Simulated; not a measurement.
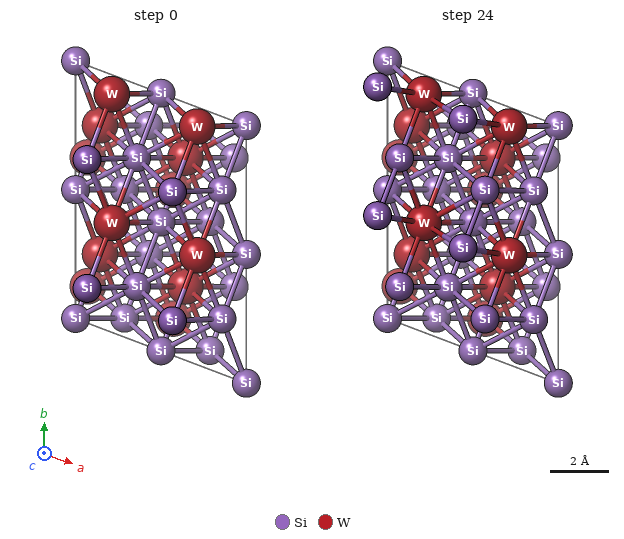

The structure of a slab of composition Si₇W₃ (cut from the I4/mmm phase) before (left) and after (right) a constrained relaxation, at one scale.

The picture is a ball-and-stick view of the 2 × 2 repeat of the cell, outlined in the plane, without the vacuum, seen along the c axis.

Case: Si put at a top Si site. The slab is the (1 0 1) face of Si2W with Si on it. 4 atoms are held fixed.

These are results of DFT PBEsol, scalar-relativistic, plane waves, PAW, not measurements. (plane-wave cutoff 420 eV; k-point mesh 10 × 7 × 1; occupations gaussian; smearing width 0.1 eV; no spin polarisation; dipole correction; atoms relaxed in a fixed cell; force threshold 0.03 eV/Å; at most 70 steps)

Q: Summarise the run.

A: The energy falls by 1.430 eV per cell of the calculation in 23 accepted moves (24 points after the start). Largest force component left free by the constraints: 1 eV/Å at the start, 0.016 eV/Å at the end. 1 step only repeated the SCF at the same geometry. The largest move is that of a Si atom, 2.83 Å at 70° to the normal (−c side). Largest moves by element: Si 2.83 Å, W 0.01 Å. The cell stays as it was. Near-neighbour distances that change, for instance: Si–Si 5.033 → 2.417 Å, Si–W 5.141 → 2.749 Å, Si–W 4.020 → 2.752 Å, Si–Si 3.897 → 2.811 Å. New near contacts form, among them: Si–Si (5.03 → 2.42 Å), Si–W (4.02 → 2.75 Å), Si–W (5.14 → 2.75 Å). Among the angles between lasting bonds that change: Si–Si–W 107.9° → 100.8°, W–Si–W 120.2° → 115.5°, W–Si–W 76.9° → 73.0°.

Limits of the set-up: the periodic images lie only 3.2 Å apart, so the values are limited by the cell's size.

Timing: the PBEsol relaxation behind this (10 atoms in its input) needed 5.7 min (wall time) on 2 threads of AMD EPYC 9R45 (Zen 5), with a peak memory of 0.9 GiB. The command was `dft run input.yaml --threads 2 --pin off --max-ram 5120MiB --backend cpu --events-out ev --progress --plain --runs-dir out`. The host was shared with other jobs. The program was a development build.
